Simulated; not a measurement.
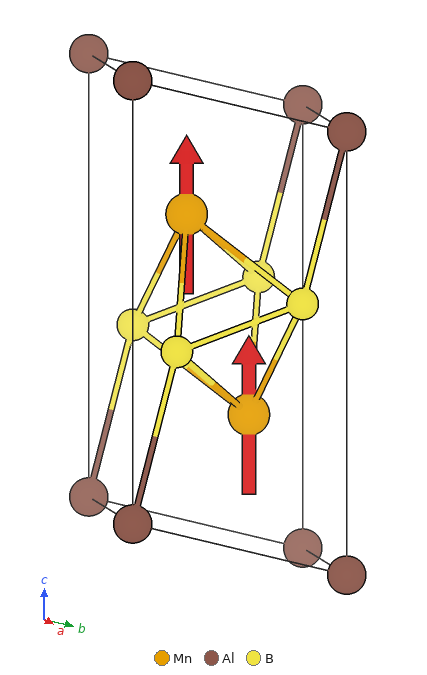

The image is a ball-and-stick drawing of a crystal, viewed slightly off an axis. Thin lines show the cell (the run's own, in a reduced setting), with boundary atoms drawn in all their periodic places. Arrows are the site magnetic moments above 0.25 μB (those induced on non-metal atoms are left out); longer means larger, and red and blue are up and down (without spin-orbit coupling the axis itself is arbitrary).

This is the state reached for Mn2AlB2. Computed with DFT PBE, scalar-relativistic, plane waves, PAW. Settings: 420 eV cutoff, k-points about 0.19 Å⁻¹ apart, Gaussian smearing of 0.1 eV, collinear spins.

### Describe the spin arrangement.

Ferromagnetic (within this cell). Site moments: 2 Mn +0.4 μB. The net spin moment of the whole cell is 0.8 μB.

Starting structure: a structure as deposited in the Crystallography Open Database. Earlier steps of the study may have refined or changed the cell and positions. The program was used for an electronic-structure calculation on it.

Run time: the run behind this (5 atoms in its input, 2 SCF iterations) took 3.1 min on one thread of Arm Neoverse V1. Command: `dft run input.yaml --threads 1 --pin off --max-ram 2560MiB --backend cpu --events-out ev --progress --plain --runs-dir out`. The host was shared, and the program was a development build.
